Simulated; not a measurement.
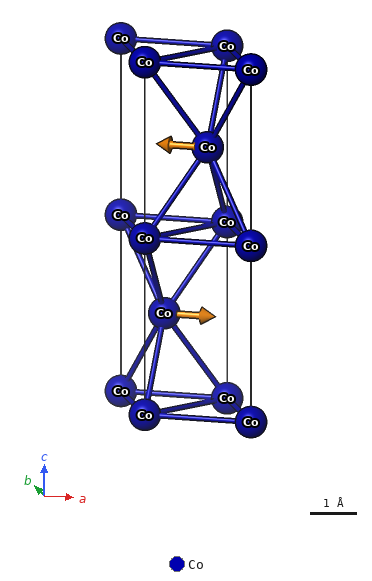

Phonons of crystalline Co, space group P6₃/mmc (No. 194), at the zone centre. The optical levels lie at 119 (×2), 119 (×2), 145 (×2), 241, 251, 258 cm⁻¹. One mode is drawn. The orange arrows give the relative displacements of the atoms. The picture is a ball-and-stick view of the cell of the calculation, seen slightly off an axis.

Computed with an electronic-structure code, DFT PBEsol, scalar-relativistic, plane waves, PAW. Settings: plane-wave cutoff 420 eV; k-point mesh 24 × 24 × 6; occupations gaussian; smearing width 0.15 eV; collinear spin.

**To which level does it belong?**

The level at 119 cm⁻¹. This is the E₂g mode (doubly degenerate; one member of the set is drawn), optical level 2 of 6, counted from below, Raman-active by symmetry. The Co (2a) atoms stay at rest; all motion is along a; atoms of one kind move against one another, with no net shift of their sublattice.

Run time: the PBEsol phonon run behind this needed 2.9 min (wall time) on 2 threads of AMD EPYC 9R45 (Zen 5), with a peak memory of 3.3 GiB. The host was shared, so the time is rough. The program was a development build.
